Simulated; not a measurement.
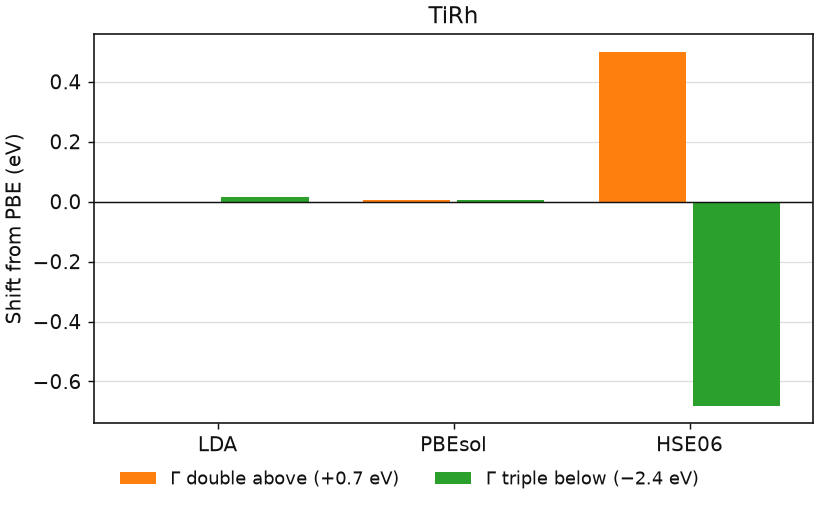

Levels near the Fermi level of CsCl-type TiRh, space group Pm-3m (No. 221), 2 atoms in the cell (cubic a = 3.115 Å), a metal, by four methods on one cell, as shifts from PBE. Each level is counted from the Fermi level of its run and named by k point, degeneracy (spin aside) and side; the legend gives its PBE energy.

Question: Which method departs most from PBE, and how?

Answer: HSE06: it moves Γ double above by +0.50 eV and Γ triple below by −0.68 eV. Exact exchange pushes filled levels down from the Fermi level and so widens the occupied bands. At these levels the other methods stay within 0.01 eV of PBE.

```csv
method,Γ double above (eV),Γ triple below (eV)
LDA,0.74,−2.35
PBE,0.74,−2.36
PBEsol,0.75,−2.35
HSE06,1.24,−3.04
```

Settings. LDA: built-in PAW, 9×9×9 k mesh, 420 eV cutoff, Fermi-Dirac smearing of 0.05 eV. PBE: built-in PAW, 9×9×9 k mesh, 420 eV cutoff, Fermi-Dirac smearing of 0.05 eV. PBEsol: built-in PAW, 9×9×9 k mesh, 420 eV cutoff, Fermi-Dirac smearing of 0.05 eV. HSE06: built-in PAW, 6×6×6 k mesh, 420 eV cutoff, Fermi-Dirac smearing of 0.05 eV. No run carries moments or holds spin-orbit coupling.

The cell comes from a database of computed structures, and whether it is the stable form of this composition wasn't checked. LDA, PBEsol and HSE06: the PAW data sets were made with another functional. HSE06: the k mesh is thin for exact exchange. The meshes or smearings differ, which moves the Fermi levels by some hundredths of an eV or more.

Wall time of the runs with 2 atoms in the input: PBE single point, 1.3 s on 2 threads; PBEsol band structure, 1.9 s on 2 threads; LDA single point, 2.8 s on 2 threads; HSE06 single point, 26 s on one NVIDIA H100 GPU, with 2 threads. They ran on 2 threads of various AMD EPYC, Arm Neoverse and Intel Xeon processors, plus one NVIDIA H100 GPU for one of the runs. The times give a sense of scale, and aren't a controlled comparison. The hosts were shared with other jobs. The program was a development build.
